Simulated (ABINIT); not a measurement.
**Geometry relaxation, with input and output: MoS2 (part 1 of 3)**

MoS2 (P-6m2, 3 atoms in the cell), computed with Kohn-Sham DFT of a periodic cell, LDA, PseudoDojo NC SR LDA v0.4 stringent, no spin polarisation (ABINIT 10.8.3).

The structure derives from a Materials Project entry.

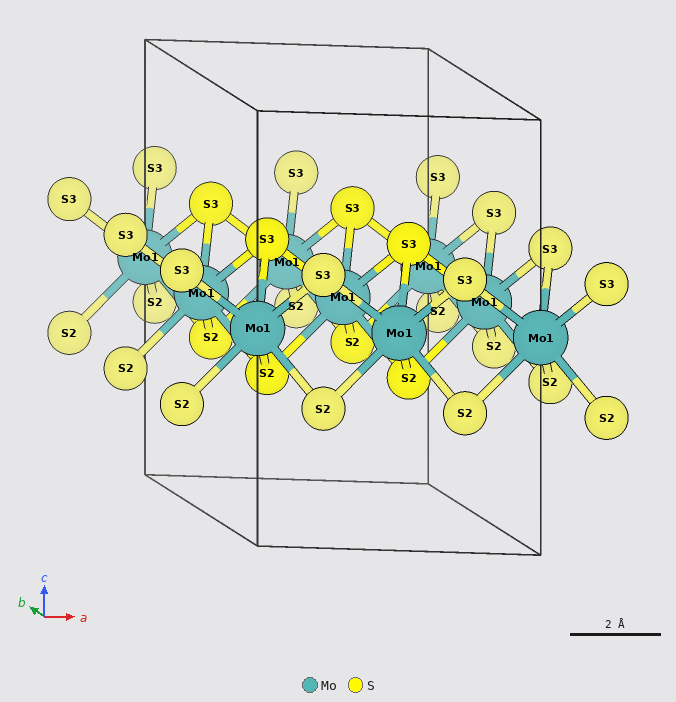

Figure 1. The input geometry (ball-and-stick view of the 2 × 2 repeat of the cell, with the vacuum cut short, seen slightly off an axis; neighbours outside the cell are drawn fainter; atoms are numbered from 1 in the order of the input). An atom can appear more than once, as a periodic image. Near neighbours in the periodic cell (some may lie outside the picture): Mo has 6 S at 2.41 Å; S has 3 Mo at 2.41 Å.

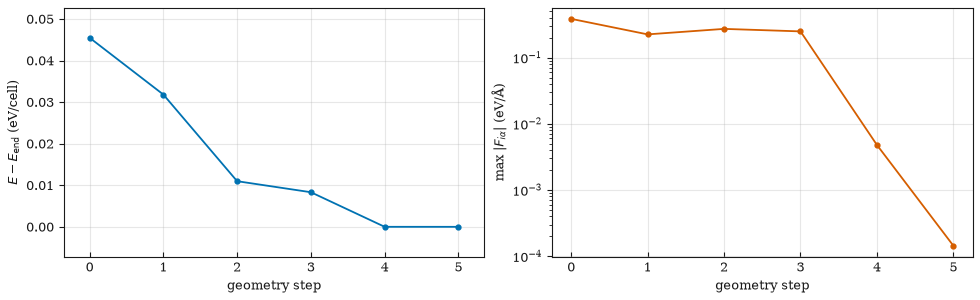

Figure 2. Progress of the relaxation, step by step (steps are counted from 0).

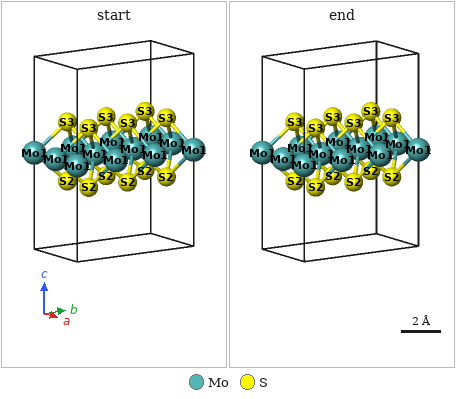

Figure 3. Before (left) and after (right) the relaxation, at one scale (ball-and-stick view of the 2 × 3 repeat of the cell, with the vacuum cut short, seen slightly off an axis). No atom moves by more than 0.005 Å relative to the cell. In the plane the drawn cell goes a 6.368 → 6.241 Å (−2.0 %), b 9.552 → 9.362 Å (−2.0 %). Among the contacts that change: Mo1–S2 2.405 → 2.379 Å. The space group stays P-6m2 (No. 187). After 5 geometry steps the energy has fallen by 45.5 meV per cell of the calculation. Largest force component: 0.38 eV/Å at the start, 0.00014 eV/Å at the end. (Atoms are counted from 1 in the order of the input.)

These pictures come from the run below.

Input:
```
pp_dirpath "./"
pseudos "Mo.upf, S.upf"

acell 6.0171262416 6.0171262416 32.7576463855
rprim
     1.0000000000     0.0000000000     0.0000000000
    -0.5000000000     0.8660254038     0.0000000000
     0.0000000000     0.0000000000     1.0000000000
ntypat 2
znucl 42 16
natom 3
typat 1 2 2
chkprim 0
chksymtnons 0
tolsym 1.0e-6
xred
            0.0            0.0            0.0
            1/3            2/3   0.9105070200
            1/3            2/3   0.0894929800

ecut 40.0
ecutsm 0.5

kptopt 1
ngkpt 8 8 2
nshiftk 1
shiftk 0.0 0.0 0.0

ixc 7

nband 17
occopt 3
tsmear 0.00183747

nstep 80
tolvrs 1.0e-12

iomode 3
prteig 0
prtebands 0
prtwf 0
prtden 0

ionmov 2
optcell 2
ntime 50
tolmxf 2.0e-5
dilatmx 1.08
```

Launched with:
```bash
mpirun --bind-to none -np 4 abinit run.abi > log 2>&1
```

Log:
```
.Version 10.8.3 of ABINIT
 Symmetries : space group P-6 m 2 (#187); Bravais hP (primitive hexag.)
================================================================================
 Values of the parameters that define the memory need of the present run
     intxc =       0    ionmov =       2      iscf =       7    lmnmax =       6
     lnmax =       6     mgfft =     216  mpssoang =       3    mqgrid =   10073
     natom =       3  nloc_mem =       1    nspden =       1   nspinor =       1
    nsppol =       1      nsym =      12    n1xccc =    2501    ntypat =       2
    occopt =       3   xclevel =       1
       mpw =       15674          nfft =      345600          nkpt =          20
================================================================================
================================================================================

--------------------------------------------------------------------------------
------------- Echo of variables that govern the present computation ------------
--------------------------------------------------------------------------------
 -outvars: echo values of preprocessed input variables --------
            acell      6.0171262416E+00  6.0171262416E+00  3.2757646386E+01 Bohr
              amu      9.59400000E+01  3.20660000E+01
          chkprim           0
      chksymtnons           0
          dilatmx      1.08000000E+00
             ecut      4.00000000E+01 Hartree
           ecutsm      5.00000000E-01 Hartree
           ionmov           2
              ixc           7
         kptrlatt        8    0    0      0    8    0      0    0    2
          kptrlen      4.81370099E+01
            natom           3
            nband          17
            ngfft          40      40     216
             nkpt          20
            nstep          80
             nsym          12
            ntime          50
           ntypat           2
           occopt           3
          optcell           2
           prtden           0
        prtebands           0
           prteig           0
            prtwf           0
            rprim      1.0000000000E+00  0.0000000000E+00  0.0000000000E+00
                      -5.0000000000E-01  8.6602540380E-01  0.0000000000E+00
                       0.0000000000E+00  0.0000000000E+00  1.0000000000E+00
          spgroup         187
           tolmxf      2.00000000E-05
           tolsym      1.00000000E-06
           tolvrs      1.00000000E-12
           tsmear      1.83747000E-03 Hartree
            typat      1  2  2
           xangst      0.0000000000E+00  0.0000000000E+00  0.0000000000E+00
                      -5.8918168122E-17  1.8383560495E+00  1.5783274933E+01
                      -5.8918168122E-17  1.8383560495E+00  1.5513250056E+00
            xcart      0.0000000000E+00  0.0000000000E+00  0.0000000000E+00
                      -1.1133920159E-16  3.4739894554E+00  2.9826066993E+01
                      -1.1133920159E-16  3.4739894554E+00  2.9315793928E+00
             xred      0.0000000000E+00  0.0000000000E+00  0.0000000000E+00
                       3.3333333333E-01  6.6666666667E-01  9.1050702000E-01
                       3.3333333333E-01  6.6666666667E-01  8.9492980000E-02
            znucl       42.00000   16.00000

================================================================================

 chkinp: Checking input parameters for consistency.

================================================================================
== DATASET  1 ==================================================================

--- !DatasetInfo
iteration_state: {dtset: 1, }
dimensions: {natom: 3, nkpt: 20, mband: 17, nsppol: 1, nspinor: 1, nspden: 1, mpw: 15674, }
cutoff_energies: {ecut:  40.0, pawecutdg:  -1.0, }
electrons: {nelect:   2.60000000E+01, charge:   0.00000000E+00, occopt:   3.00000000E+00, tsmear:   1.83747000E-03, }
meta: {optdriver: 0, ionmov: 2, optcell: 2, iscf: 7, paral_kgb: 0, }
...

 Exchange-correlation functional for the present dataset will be:
  LDA: Perdew-Wang 92 LSD fit to Ceperley-Alder data - ixc=7
  J.P.Perdew and Y.Wang, PRB 45, 13244 (1992)

 Real(R)+Recip(G) space primitive vectors, cartesian coordinates (Bohr,Bohr^-1):
 R(1)=  6.0171262  0.0000000  0.0000000  G(1)=  0.1661923  0.0959512  0.0000000
 R(2)= -3.0085631  5.2109842  0.0000000  G(2)=  0.0000000  0.1919023  0.0000000
 R(3)=  0.0000000  0.0000000 32.7576464  G(3)=  0.0000000  0.0000000  0.0305272
 Unit cell volume ucvol=  1.0271209E+03 bohr^3
 Angles (23,13,12)=  9.00000000E+01  9.00000000E+01  1.20000000E+02 degrees

 getcut: wavevector=  0.0000  0.0000  0.0000  ngfft=  40  40 216
         ecut(hartree)=     46.656   => boxcut(ratio)=   2.14448

--- Pseudopotential description ------------------------------------------------
- pspini: atom type   1  psp file is ./Mo.upf
  42.00000  14.00000  180309                  znucl, zion, pspdat
12 -1012 2 -1 1602                            pspcod,pspxc,lmax,lloc,mmax
     nproj     2     2     2

- pspini: atom type   2  psp file is ./S.upf
  16.00000   6.00000  180309                  znucl, zion, pspdat
12 -1012 2 -1 1132                            pspcod,pspxc,lmax,lloc,mmax
     nproj     2     2     2

   8.62314590E+02                                ecore*ucvol(ha*bohr**3)
--------------------------------------------------------------------------------

================================================================================

=== [ionmov= 2] Broyden-Fletcher-Goldfarb-Shanno method (forces)
================================================================================

--- Iteration: ( 1/50) Internal Cycle: (1/1)
--------------------------------------------------------------------------------

---SELF-CONSISTENT-FIELD CONVERGENCE--------------------------------------------

--- !BeginCycle
iteration_state: {dtset: 1, itime: 1, icycle: 1, }
solver: {iscf: 7, nstep: 80, nline: 4, wfoptalg: 0, }
tolerances: {tolvrs: 1.00E-12, }
...

     iter   Etot(hartree)      deltaE(h)  residm     vres2
 ETOT  1  -92.231621208729    -9.223E+01 6.344E-02 4.028E+03
 ETOT  2  -90.561793155872     1.670E+00 3.365E-02 5.308E+04
 ETOT  3  -92.586506847788    -2.025E+00 1.864E-02 1.817E+02
 ETOT  4  -92.589331149068    -2.824E-03 2.110E-02 1.437E+02
 ETOT  5  -92.589786112119    -4.550E-04 1.953E-02 7.966E+01
 ETOT  6  -92.589887297540    -1.012E-04 1.855E-03 6.533E+01
 ETOT  7  -92.590021427294    -1.341E-04 2.031E-04 3.218E+01
 ETOT  8  -92.590046723854    -2.530E-05 1.313E-04 1.817E+01
 ETOT  9  -92.590050695268    -3.971E-06 1.275E-05 1.177E+01
 ETOT 10  -92.590052224625    -1.529E-06 8.616E-06 6.441E+00
 ETOT 11  -92.590053603982    -1.379E-06 8.283E-07 3.088E+00
 ETOT 12  -92.590054004874    -4.009E-07 5.805E-07 9.179E-01
 ETOT 13  -92.590054771490    -7.666E-07 5.704E-08 5.217E-02
 ETOT 14  -92.590054697833     7.366E-08 3.784E-08 1.119E-02
 ETOT 15  -92.590054788402    -9.057E-08 4.889E-09 3.937E-04
 ETOT 16  -92.590054800978    -1.258E-08 3.048E-09 8.261E-06
 ETOT 17  -92.590054801005    -2.696E-11 3.287E-10 3.117E-06
 ETOT 18  -92.590054801016    -1.167E-11 1.957E-10 4.794E-07
 ETOT 19  -92.590054801027    -1.080E-11 2.126E-11 7.218E-07
 ETOT 20  -92.590054800994     3.334E-11 1.339E-11 2.100E-07
 ETOT 21  -92.590054800957     3.644E-11 1.417E-12 5.397E-08
 ETOT 22  -92.590054801030    -7.221E-11 9.282E-13 8.859E-09
 ETOT 23  -92.590054800974     5.527E-11 9.803E-14 1.267E-09
 ETOT 24  -92.590054801014    -3.999E-11 6.466E-14 3.128E-10
 ETOT 25  -92.590054800996     1.864E-11 6.772E-15 4.899E-11
 ETOT 26  -92.590054801015    -1.889E-11 4.521E-15 1.078E-13

 At SCF step   26       vres2   =  1.08E-13 < tolvrs=  1.00E-12 =>converged.

 Cartesian components of stress tensor (hartree/bohr^3)
  sigma(1 1)=  8.08605142E-05  sigma(3 2)=  0.00000000E+00
  sigma(2 2)=  8.08605142E-05  sigma(3 1)=  0.00000000E+00
  sigma(3 3)=  4.26913600E-05  sigma(2 1)=  0.00000000E+00

--- !ResultsGS
iteration_state: {dtset: 1, itime: 1, icycle: 1, }
comment   : Summary of ground state results
lattice_vectors:
- [  6.0171262,   0.0000000,   0.0000000, ]
- [ -3.0085631,   5.2109842,   0.0000000, ]
- [  0.0000000,   0.0000000,  32.7576464, ]
lattice_lengths: [   6.01713,    6.01713,   32.75765, ]
lattice_angles: [ 90.000,  90.000, 120.000, ] # degrees, (23, 13, 12)
lattice_volume:   1.0271209E+03
convergence: {deltae: -1.889E-11, res2:  1.078E-13, residm:  4.521E-15, diffor: null, }
etotal    :  -9.25900548E+01
entropy   :   0.00000000E+00
fermie    :  -1.62781148E-02
cartesian_stress_tensor: # hartree/bohr^3
- [  8.08605142E-05,   0.00000000E+00,   0.00000000E+00, ]
- [  0.00000000E+00,   8.08605142E-05,   0.00000000E+00, ]
- [  0.00000000E+00,   0.00000000E+00,   4.26913600E-05, ]
pressure_GPa:  -2.0047E+00
xred      :
- [  0.0000E+00,   0.0000E+00,   0.0000E+00, Mo]
- [  3.3333E-01,   6.6667E-01,   9.1051E-01,  S]
- [  3.3333E-01,   6.6667E-01,   8.9493E-02,  S]
cartesian_forces: # hartree/bohr
- [ -5.96662507E-28,  -3.44483259E-28,  -0.00000000E+00, ]
- [  2.98331254E-28,   1.72241630E-28,   7.47951816E-03, ]
- [  2.98331254E-28,   1.72241630E-28,  -7.47951816E-03, ]
force_length_stats: {min:   6.88966519E-28, max:   7.47951816E-03, mean:   4.98634544E-03, }
...

 Integrated electronic density in atomic spheres:
 ------------------------------------------------
 Atom  Sphere_radius  Integrated_density
    1        2.00000         10.51883443
    2        2.00000          3.92190836
    3        2.00000          3.92190836

---OUTPUT-----------------------------------------------------------------------

 Cartesian coordinates (xcart) [bohr]
  0.00000000000000E+00  0.00000000000000E+00  0.00000000000000E+00
 -1.11339201591676E-16  3.47398945539814E+00  2.98260669926754E+01
 -1.11339201591676E-16  3.47398945539814E+00  2.93157939282462E+00
 Reduced coordinates (xred)
  0.00000000000000E+00  0.00000000000000E+00  0.00000000000000E+00
  3.33333333333333E-01  6.66666666666667E-01  9.10507020000000E-01
  3.33333333333333E-01  6.66666666666667E-01  8.94929800000000E-02
 Cartesian forces (fcart) [Ha/bohr]; max,rms= 7.47952E-03 3.52588E-03 (free atoms)
 -5.96662507436084E-28 -3.44483259277390E-28 -0.00000000000000E+00
  2.98331253718042E-28  1.72241629638695E-28  7.47951816488390E-03
  2.98331253718042E-28  1.72241629638695E-28 -7.47951816488390E-03
 Gradient of E wrt nuclear positions in reduced coordinates (gred)
  3.59019363087252E-27  3.76943739466769E-43  0.00000000000000E+00
 -1.79509681543626E-27 -3.23380505925427E-43 -2.45011411179191E-01
 -1.79509681543626E-27 -3.23380505925427E-43  2.45011411179191E-01
 Scale of Primitive Cell (acell) [bohr]
  6.01712624160000E+00  6.01712624160000E+00  3.27576463855000E+01
 Real space primitive translations (rprimd) [bohr]
  6.01712624160000E+00  0.00000000000000E+00  0.00000000000000E+00
 -3.00856312080000E+00  5.21098418309722E+00  0.00000000000000E+00
  0.00000000000000E+00  0.00000000000000E+00  3.27576463855000E+01
 Unitary Cell Volume (ucvol) [Bohr^3]=  1.02712090534197E+03
 Angles (23,13,12)= [degrees]
  9.00000000000000E+01  9.00000000000000E+01  1.19999999999554E+02
 Lengths [Bohr]
  6.01712624160000E+00  6.01712624168109E+00  3.27576463855000E+01
 Stress tensor in cartesian coordinates (strten) [Ha/bohr^3]
  8.08605142113247E-05  0.00000000000000E+00  0.00000000000000E+00
  0.00000000000000E+00  8.08605141790444E-05  0.00000000000000E+00
  0.00000000000000E+00  0.00000000000000E+00  4.26913599769147E-05
 Total energy (etotal) [Ha]= -9.25900548010146E+01

--- Iteration: ( 2/50) Internal Cycle: (1/1)
--------------------------------------------------------------------------------

---SELF-CONSISTENT-FIELD CONVERGENCE--------------------------------------------

--- !BeginCycle
iteration_state: {dtset: 1, itime: 2, icycle: 1, }
solver: {iscf: 7, nstep: 80, nline: 4, wfoptalg: 0, }
tolerances: {tolvrs: 1.00E-12, }
...

     iter   Etot(hartree)      deltaE(h)  residm     vres2
 ETOT  1  -92.494551670000    -9.249E+01 2.447E-01 9.455E+03
 ETOT  2  -92.468168803519     2.638E-02 3.280E-04 2.104E+03
 ETOT  3  -92.583413902451    -1.152E-01 8.960E-04 2.639E+03
 ETOT  4  -92.588340428699    -4.927E-03 1.890E-05 1.827E+03
 ETOT  5  -92.589633869121    -1.293E-03 8.196E-06 1.248E+03
 ETOT  6  -92.590292609018    -6.587E-04 4.050E-06 7.480E+02
 ETOT  7  -92.590382529391    -8.992E-05 1.024E-06 4.319E+02
 ETOT  8  -92.590523073852    -1.405E-04 8.369E-07 1.607E+02
 ETOT  9  -92.590550945078    -2.787E-05 3.182E-07 4.052E+01
 ETOT 10  -92.590554682945    -3.738E-06 1.352E-07 5.645E+00
 ETOT 11  -92.590555308335    -6.254E-07 1.109E-07 3.305E-01
 ETOT 12  -92.590556949445    -1.641E-06 3.327E-08 1.622E-02
 ETOT 13  -92.590557004664    -5.522E-08 5.454E-10 2.354E-03
 ETOT 14  -92.590557023542    -1.888E-08 2.720E-10 1.805E-04
 ETOT 15  -92.590557029042    -5.500E-09 5.061E-11 2.290E-04
 ETOT 16  -92.590557029531    -4.893E-10 4.539E-12 1.250E-04
 ETOT 17  -92.590557029621    -8.953E-11 1.551E-12 7.901E-05
 ETOT 18  -92.590557029701    -7.992E-11 5.083E-13 5.271E-05
 ETOT 19  -92.590557029700     1.037E-12 1.475E-13 4.025E-05
 ETOT 20  -92.590557029715    -1.465E-11 8.577E-14 1.560E-05
 ETOT 21  -92.590557029682     3.298E-11 1.357E-13 1.048E-06
 ETOT 22  -92.590557029671     1.104E-11 4.232E-14 1.245E-08
 ETOT 23  -92.590557029710    -3.959E-11 1.619E-15 8.122E-11
 ETOT 24  -92.590557029703     6.892E-12 1.641E-16 1.064E-12
 ETOT 25  -92.590557029706    -2.601E-12 1.055E-17 3.572E-13

 At SCF step   25       vres2   =  3.57E-13 < tolvrs=  1.00E-12 =>converged.
```
